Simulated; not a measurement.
Take the following structure.

```cif
data_structure
_symmetry_space_group_name_H-M 'P 1'
_symmetry_Int_Tables_number 1
_cell_length_a 3.7616
_cell_length_b 3.7616
_cell_length_c 3.7616
_cell_angle_alpha 90.000
_cell_angle_beta 90.000
_cell_angle_gamma 90.000
_cell_volume 53.23
loop_
_atom_site_label
_atom_site_type_symbol
_atom_site_fract_x
_atom_site_fract_y
_atom_site_fract_z
_atom_site_occupancy
Fe1 Fe 0.50000 0.50000 0.50000 1
O1 O 0.50000 0.50000 0.00000 1
O2 O 0.00000 0.50000 0.50000 1
O3 O 0.50000 0.00000 0.50000 1
La1 La 0.00000 0.00000 0.00000 1
```

**Before looking at a picture, describe the arrangement of atoms.**

The material is LaFeO$_{3}$. Space group Pm-3m (No. 221), lattice primitive cubic. It adopts the structure known as cubic perovskite. Content of the cell: 1 La, 1 Fe, 3 O (Z = 1). The polyhedra are FeO6 octahedra; they share corners. About every Fe there are six O in an octahedral arrangement at 1.88 Å. Each O is bonded to four La and two Fe in a distorted octahedral arrangement (2.66 Å to La, 1.88 Å to Fe). La bonds to twelve O in a cuboctahedral arrangement at 2.66 Å. The bonds build a three-dimensional framework.

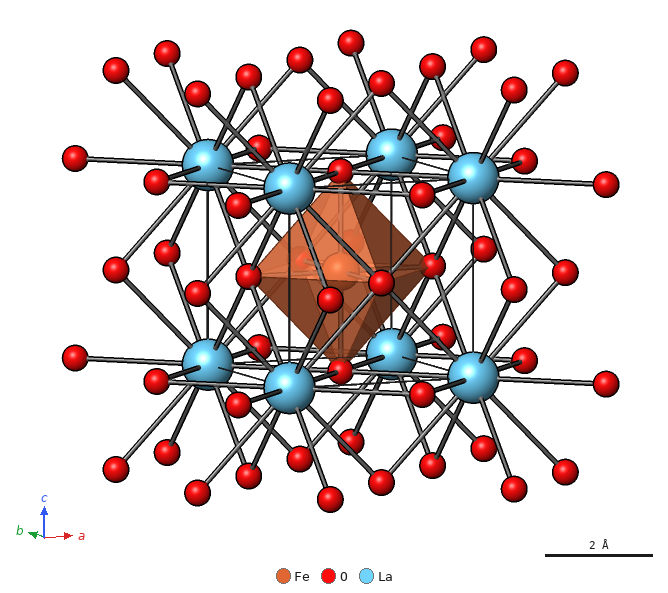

The figure gives a polyhedral picture of the atoms, viewed slightly off an axis. Thin lines show the conventional unit cell, with boundary atoms drawn in all their periodic places. Some atoms of the next cells are drawn as well. Colours: lanthanum blue, iron orange, oxygen red.

Source of the structure: a structure as deposited in the Crystallography Open Database, scaled to 104.6 % of the listed volume. It is drawn as it came out of a relaxation with DFT, PAW plane waves, LDA, spin-orbit.

Time and hardware: the run behind this (5 atoms in its input) needed 5.1 min of wall time on 2 threads of Arm Neoverse V1, with a peak memory of 0.78 GiB. Launch command: `dft run input.yaml --threads 2 --pin off --max-ram 2560MiB --backend cpu --events-out ev --progress --plain --runs-dir out`. The host was shared with other jobs. The program was a development build.
